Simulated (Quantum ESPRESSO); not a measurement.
**Electronic-structure run, with input and output: MoS4 (part 1 of 2)**

MoS4 (slab, 5 atoms in the cell), computed with Kohn-Sham DFT of a periodic cell, PBE, PseudoDojo 0.5 SR PBE stringent, no spin polarisation (Quantum ESPRESSO 7.5).

The structure derives from a Materials Project entry.

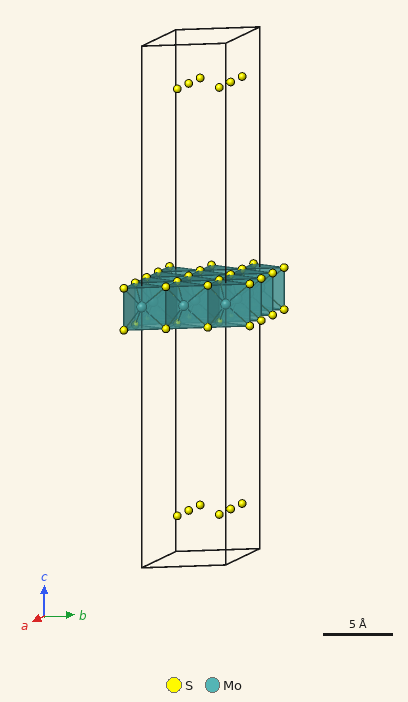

The structure (polyhedral view of the 3 × 2 repeat of the cell, with the vacuum cut short, seen slightly off an axis; polyhedra are completed across the faces of the cell). An atom can appear more than once, as a periodic image.

### Input file
```
&CONTROL
  calculation = 'scf'
  prefix = 'pwscf'
  outdir = './tmp'
  pseudo_dir = './pseudo'
  tprnfor = .true.
  disk_io = 'low'
/
&SYSTEM
  ibrav = 0
  celldm(1) = 8
  nat = 5
  ntyp = 2
  ecutwfc = 90
  nbnd = 27
  occupations = 'smearing'
  smearing = 'gaussian'
  degauss = 0.00999582
/
&ELECTRONS
  conv_thr = 5d-09
  electron_maxstep = 150
  mixing_beta = 0.3
  mixing_mode = 'local-TF'
/
ATOMIC_SPECIES
S     32.0600 S.upf
Mo    95.9500 Mo.upf
CELL_PARAMETERS alat
  0.7521407801967   0.0000000000000   0.0000000000000
 -0.3760703901061   0.6513730228771   0.0000000000000
  0.0000000000000   0.0000000000000  10.9997532318311
ATOMIC_POSITIONS crystal
S      0.3333333300    0.6666666600    0.1610598169
S      0.3333333300    0.6666666600    0.4666858505
Mo     0.0000000000    0.0000000000    0.5000000000
S      0.3333333300    0.6666666600    0.5333141495
S      0.3333333300    0.6666666600    0.8389401831
K_POINTS automatic
15 15 1 0 0 0
```

### File pp_density.in
```
&INPUTPP
  prefix = 'pwscf'
  outdir = './tmp'
  filplot = 'density.dat'
  plot_num = 0
/
&PLOT
  nfile = 1
  filepp(1) = 'density.dat'
  iflag = 3
  output_format = 6
  fileout = 'density.cube'
/
```

### File pp_potential.in
```
&INPUTPP
  prefix = 'pwscf'
  outdir = './tmp'
  filplot = 'potential.dat'
  plot_num = 11
/
&PLOT
  nfile = 1
  filepp(1) = 'potential.dat'
  iflag = 3
  output_format = 6
  fileout = 'potential.cube'
/
```

### File pp_elf.in
```
&INPUTPP
  prefix = 'pwscf'
  outdir = './tmp'
  filplot = 'elf.dat'
  plot_num = 8
/
&PLOT
  nfile = 1
  filepp(1) = 'elf.dat'
  iflag = 3
  output_format = 6
  fileout = 'elf.cube'
/
```

### File bands.in
```
&CONTROL
  calculation = 'bands'
  prefix = 'pwscf'
  outdir = './tmp'
  pseudo_dir = './pseudo'
  disk_io = 'low'
  verbosity = 'high'
/
&SYSTEM
  ibrav = 0
  celldm(1) = 8
  nat = 5
  ntyp = 2
  ecutwfc = 90
  nbnd = 27
  occupations = 'smearing'
  smearing = 'gaussian'
  degauss = 0.00999582
/
&ELECTRONS
  conv_thr = 1d-06
  electron_maxstep = 150
  mixing_beta = 0.3
  mixing_mode = 'local-TF'
  diago_david_ndim = 4
/
ATOMIC_SPECIES
S     32.0600 S.upf
Mo    95.9500 Mo.upf
CELL_PARAMETERS alat
  0.7521407801967   0.0000000000000   0.0000000000000
 -0.3760703901061   0.6513730228771   0.0000000000000
  0.0000000000000   0.0000000000000  10.9997532318311
ATOMIC_POSITIONS crystal
S      0.3333333300    0.6666666600    0.1610598169
S      0.3333333300    0.6666666600    0.4666858505
Mo     0.0000000000    0.0000000000    0.5000000000
S      0.3333333300    0.6666666600    0.5333141495
S      0.3333333300    0.6666666600    0.8389401831
K_POINTS crystal
36
 0.0000000000  0.0000000000  0.0000000000 1
 0.0416666667  0.0000000000  0.0000000000 1
 0.0833333333  0.0000000000  0.0000000000 1
 0.1250000000  0.0000000000  0.0000000000 1
 0.1666666667  0.0000000000  0.0000000000 1
 0.2083333333  0.0000000000  0.0000000000 1
 0.2500000000  0.0000000000  0.0000000000 1
 0.2916666667  0.0000000000  0.0000000000 1
 0.3333333333  0.0000000000  0.0000000000 1
 0.3750000000  0.0000000000  0.0000000000 1
 0.4166666667  0.0000000000  0.0000000000 1
 0.4583333333  0.0000000000  0.0000000000 1
 0.5000000000  0.0000000000  0.0000000000 1
 0.4761904762  0.0476190476  0.0000000000 1
 0.4523809524  0.0952380952  0.0000000000 1
 0.4285714286  0.1428571429  0.0000000000 1
 0.4047619048  0.1904761905  0.0000000000 1
 0.3809523810  0.2380952381  0.0000000000 1
 0.3571428571  0.2857142857  0.0000000000 1
 0.3333333333  0.3333333333  0.0000000000 1
 0.3125000000  0.3125000000  0.0000000000 1
 0.2916666667  0.2916666667  0.0000000000 1
 0.2708333333  0.2708333333  0.0000000000 1
 0.2500000000  0.2500000000  0.0000000000 1
 0.2291666667  0.2291666667  0.0000000000 1
 0.2083333333  0.2083333333  0.0000000000 1
 0.1875000000  0.1875000000  0.0000000000 1
 0.1666666667  0.1666666667  0.0000000000 1
 0.1458333333  0.1458333333  0.0000000000 1
 0.1250000000  0.1250000000  0.0000000000 1
 0.1041666667  0.1041666667  0.0000000000 1
 0.0833333333  0.0833333333  0.0000000000 1
 0.0625000000  0.0625000000  0.0000000000 1
 0.0416666667  0.0416666667  0.0000000000 1
 0.0208333333  0.0208333333  0.0000000000 1
 0.0000000000  0.0000000000  0.0000000000 1
```

Run on 2 threads of Arm Neoverse V2, 24 GiB of memory available, shared host.

Launched with:
```bash
OMP_NUM_THREADS=1 mpirun -n 2 pw.x -nk 2 -in pw.in > pw.out
OMP_NUM_THREADS=1 mpirun -n 1 pp.x -in pp_density.in > pp_density.out
OMP_NUM_THREADS=1 mpirun -n 1 pp.x -in pp_potential.in > pp_potential.out
OMP_NUM_THREADS=1 mpirun -n 1 pp.x -in pp_elf.in > pp_elf.out
OMP_NUM_THREADS=1 mpirun -n 2 pw.x -nk 2 -in bands.in > bands.out
```

### The program's output
```
This program is part of the open-source Quantum ESPRESSO suite
     for quantum simulation of materials; please cite
         "P. Giannozzi et al., J. Phys.:Condens. Matter 21 395502 (2009);
         "P. Giannozzi et al., J. Phys.:Condens. Matter 29 465901 (2017);
         "P. Giannozzi et al., J. Chem. Phys. 152 154105 (2020);
          URL
     in publications or presentations arising from this work. More details at

     Message from routine setup:
     using ibrav=0 with symmetry is DISCOURAGED, use correct ibrav instead

     K-points division:     npool     =       2
     Subspace diagonalization in iterative solution of the eigenvalue problem:
     a serial algorithm will be used

     G-vector sticks info
     --------------------
     sticks:   dense  smooth     PW     G-vecs:    dense   smooth      PW
     Sum         913     913    253               318219   318219   49173

     Using Slab Decomposition

     bravais-lattice index     =            0
     lattice parameter (alat)  =       8.0000  a.u.
     unit-cell volume          =    2759.1913 (a.u.)^3
     number of atoms/cell      =            5
     number of atomic types    =            2
     number of electrons       =        38.00
     number of Kohn-Sham states=           27
     kinetic-energy cutoff     =      90.0000  Ry
     charge density cutoff     =     360.0000  Ry
     scf convergence threshold =      5.0E-09
     mixing beta               =       0.3000
     number of iterations used =            8  local-TF  mixing
     Exchange-correlation= PBE
                           (   1   4   3   4   0   0   0)

     celldm(1)=   8.000000  celldm(2)=   0.000000  celldm(3)=   0.000000
     celldm(4)=   0.000000  celldm(5)=   0.000000  celldm(6)=   0.000000

     crystal axes: (cart. coord. in units of alat)
               a(1) = (   0.752141   0.000000   0.000000 )
               a(2) = (  -0.376070   0.651373   0.000000 )
               a(3) = (   0.000000   0.000000  10.999753 )

     reciprocal axes: (cart. coord. in units 2 pi/alat)
               b(1) = (  1.329538  0.767609 -0.000000 )
               b(2) = (  0.000000  1.535219  0.000000 )
               b(3) = (  0.000000 -0.000000  0.090911 )

     PseudoPot. # 1 for S  read from file:
     S.upf
     Pseudo is Norm-conserving + core correction, Zval =  6.0
     Generated using ONCVPSP code by D. R. Hamann
     Using radial grid of 1148 points,  6 beta functions with:
                l(1) =   0
                l(2) =   0
                l(3) =   1
                l(4) =   1
                l(5) =   2
                l(6) =   2

     PseudoPot. # 2 for Mo read from file:
     Mo.upf
     Pseudo is Norm-conserving + core correction, Zval = 14.0
     Generated using ONCVPSP code by D. R. Hamann
     Using radial grid of 1640 points,  6 beta functions with:
                l(1) =   0
                l(2) =   0
                l(3) =   1
                l(4) =   1
                l(5) =   2
                l(6) =   2

     atomic species   valence    mass     pseudopotential
     S                 6.00    32.06000     S ( 1.00)
     Mo               14.00    95.95000     Mo( 1.00)

     12 Sym. Ops. (no inversion) found

   Cartesian axes

     site n.     atom                  positions (alat units)
         1        S      tau(   1) = (  -0.0000000   0.4342487   1.7716182  )
         2        S      tau(   2) = (  -0.0000000   0.4342487   5.1334292  )
         3        Mo     tau(   3) = (   0.0000000   0.0000000   5.4998766  )
         4        S      tau(   4) = (  -0.0000000   0.4342487   5.8663240  )
         5        S      tau(   5) = (  -0.0000000   0.4342487   9.2281350  )

     number of k points=    27  Gaussian smearing, width (Ry)=  0.0100
                       cart. coord. in units 2pi/alat
        k(    1) = (   0.0000000   0.0000000   0.0000000), wk =   0.0088889
        k(    2) = (   0.0000000   0.1023479   0.0000000), wk =   0.0533333
        k(    3) = (   0.0000000   0.2046958   0.0000000), wk =   0.0533333
        k(    4) = (   0.0000000   0.3070437   0.0000000), wk =   0.0533333
        k(    5) = (   0.0000000   0.4093916   0.0000000), wk =   0.0533333
        k(    6) = (   0.0000000   0.5117395   0.0000000), wk =   0.0533333
        k(    7) = (   0.0000000   0.6140875   0.0000000), wk =   0.0533333
        k(    8) = (   0.0000000   0.7164354   0.0000000), wk =   0.0533333
        k(    9) = (   0.0886359   0.1535219   0.0000000), wk =   0.0533333
        k(   10) = (   0.0886359   0.2558698   0.0000000), wk =   0.1066667
        k(   11) = (   0.0886359   0.3582177   0.0000000), wk =   0.1066667
        k(   12) = (   0.0886359   0.4605656   0.0000000), wk =   0.1066667
        k(   13) = (   0.0886359   0.5629135   0.0000000), wk =   0.1066667
        k(   14) = (   0.0886359   0.6652614   0.0000000), wk =   0.1066667
        k(   15) = (   0.0886359   0.7676093   0.0000000), wk =   0.0533333
        k(   16) = (   0.1772718   0.3070437   0.0000000), wk =   0.0533333
        k(   17) = (   0.1772718   0.4093916   0.0000000), wk =   0.1066667
        k(   18) = (   0.1772718   0.5117395   0.0000000), wk =   0.1066667
        k(   19) = (   0.1772718   0.6140875   0.0000000), wk =   0.1066667
        k(   20) = (   0.1772718   0.7164354   0.0000000), wk =   0.1066667
        k(   21) = (   0.2659077   0.4605656   0.0000000), wk =   0.0533333
        k(   22) = (   0.2659077   0.5629135   0.0000000), wk =   0.1066667
        k(   23) = (   0.2659077   0.6652614   0.0000000), wk =   0.1066667
        k(   24) = (   0.2659077   0.7676093   0.0000000), wk =   0.0533333
        k(   25) = (   0.3545436   0.6140875   0.0000000), wk =   0.0533333
        k(   26) = (   0.3545436   0.7164354   0.0000000), wk =   0.1066667
        k(   27) = (   0.4431794   0.7676093   0.0000000), wk =   0.0177778

     Dense  grid:   318219 G-vectors     FFT dimensions: (  40,  40, 540)

     Initial potential from superposition of free atoms

     starting charge      37.9984, renormalised to      38.0000

     negative rho (up, down):  2.465E-05 0.000E+00
     Starting wfcs are   26 randomized atomic wfcs +    1 random wfcs

     Self-consistent Calculation

     iteration #  1     ecut=    90.00 Ry     beta= 0.30
     Davidson diagonalization with overlap
     ethr =  1.00E-02,  avg # of iterations =  4.9

     negative rho (up, down):  1.731E-03 0.000E+00

     total energy              =    -228.49346457 Ry
     estimated scf accuracy    <       1.19725924 Ry

     iteration #  2     ecut=    90.00 Ry     beta= 0.30
     Davidson diagonalization with overlap
     ethr =  3.15E-03,  avg # of iterations =  1.0

     negative rho (up, down):  4.502E-03 0.000E+00

     total energy              =    -228.48334007 Ry
     estimated scf accuracy    <       0.18722259 Ry

     iteration #  3     ecut=    90.00 Ry     beta= 0.30
     Davidson diagonalization with overlap
     ethr =  4.93E-04,  avg # of iterations =  1.5

     negative rho (up, down):  7.459E-03 0.000E+00

     total energy              =    -228.47705222 Ry
     estimated scf accuracy    <       0.05153779 Ry

     iteration #  4     ecut=    90.00 Ry     beta= 0.30
     Davidson diagonalization with overlap
     ethr =  1.36E-04,  avg # of iterations =  7.4

     negative rho (up, down):  8.276E-03 0.000E+00

     total energy              =    -228.47972551 Ry
     estimated scf accuracy    <       0.01416870 Ry

     iteration #  5     ecut=    90.00 Ry     beta= 0.30
     Davidson diagonalization with overlap
     c_bands:  1 eigenvalues not converged
     c_bands:  1 eigenvalues not converged
     ethr =  3.73E-05,  avg # of iterations =  5.7

     negative rho (up, down):  7.748E-03 0.000E+00

     total energy              =    -228.48084378 Ry
     estimated scf accuracy    <       0.00282112 Ry

     iteration #  6     ecut=    90.00 Ry     beta= 0.30
     Davidson diagonalization with overlap
     ethr =  7.42E-06,  avg # of iterations =  6.7

     negative rho (up, down):  4.589E-03 0.000E+00

     total energy              =    -228.48116981 Ry
     estimated scf accuracy    <       0.00170461 Ry

     iteration #  7     ecut=    90.00 Ry     beta= 0.30
     Davidson diagonalization with overlap
     ethr =  4.49E-06,  avg # of iterations =  4.0

     negative rho (up, down):  3.698E-03 0.000E+00

     total energy              =    -228.48107700 Ry
     estimated scf accuracy    <       0.00099387 Ry

     iteration #  8     ecut=    90.00 Ry     beta= 0.30
     Davidson diagonalization with overlap
     ethr =  2.62E-06,  avg # of iterations =  3.8

     negative rho (up, down):  2.214E-03 0.000E+00

     total energy              =    -228.48103796 Ry
     estimated scf accuracy    <       0.00028588 Ry

     iteration #  9     ecut=    90.00 Ry     beta= 0.30
     Davidson diagonalization with overlap
     c_bands:  1 eigenvalues not converged
     ethr =  7.52E-07,  avg # of iterations =  4.3

     negative rho (up, down):  1.379E-03 0.000E+00

     total energy              =    -228.48104529 Ry
     estimated scf accuracy    <       0.00005932 Ry

     iteration # 10     ecut=    90.00 Ry     beta= 0.30
     Davidson diagonalization with overlap
     c_bands:  1 eigenvalues not converged
     ethr =  1.56E-07,  avg # of iterations =  3.5

     negative rho (up, down):  4.236E-04 0.000E+00

     total energy              =    -228.48102745 Ry
     estimated scf accuracy    <       0.00005221 Ry

     iteration # 11     ecut=    90.00 Ry     beta= 0.30
     Davidson diagonalization with overlap
     ethr =  1.37E-07,  avg # of iterations =  5.0

     negative rho (up, down):  2.911E-04 0.000E+00

     total energy              =    -228.48104171 Ry
     estimated scf accuracy    <       0.00003827 Ry

     iteration # 12     ecut=    90.00 Ry     beta= 0.30
     Davidson diagonalization with overlap
     ethr =  1.01E-07,  avg # of iterations =  1.4

     negative rho (up, down):  3.157E-04 0.000E+00

     total energy              =    -228.48104729 Ry
     estimated scf accuracy    <       0.00000710 Ry

     iteration # 13     ecut=    90.00 Ry     beta= 0.30
     Davidson diagonalization with overlap
     ethr =  1.87E-08,  avg # of iterations =  3.7

     negative rho (up, down):  2.423E-04 0.000E+00

     total energy              =    -228.48104901 Ry
     estimated scf accuracy    <       0.00000604 Ry

     iteration # 14     ecut=    90.00 Ry     beta= 0.30
     Davidson diagonalization with overlap
     ethr =  1.59E-08,  avg # of iterations =  1.0

     negative rho (up, down):  8.147E-05 0.000E+00

     total energy              =    -228.48104926 Ry
     estimated scf accuracy    <       0.00000334 Ry

     iteration # 15     ecut=    90.00 Ry     beta= 0.30
     Davidson diagonalization with overlap
     ethr =  8.79E-09,  avg # of iterations =  2.1

     negative rho (up, down):  2.266E-04 0.000E+00

     total energy              =    -228.48104972 Ry
     estimated scf accuracy    <       0.00000156 Ry

     iteration # 16     ecut=    90.00 Ry     beta= 0.30
     Davidson diagonalization with overlap
     ethr =  4.10E-09,  avg # of iterations =  3.0

     negative rho (up, down):  9.320E-05 0.000E+00

     total energy              =    -228.48105000 Ry
     estimated scf accuracy    <       0.00000021 Ry

     iteration # 17     ecut=    90.00 Ry     beta= 0.30
     Davidson diagonalization with overlap
     ethr =  5.47E-10,  avg # of iterations =  2.7
```

Run time: the PBE band structure behind this (5 atoms in its input) took 11 min (wall time) on 2 MPI ranks of Arm Neoverse V2. The machine was shared with other jobs.
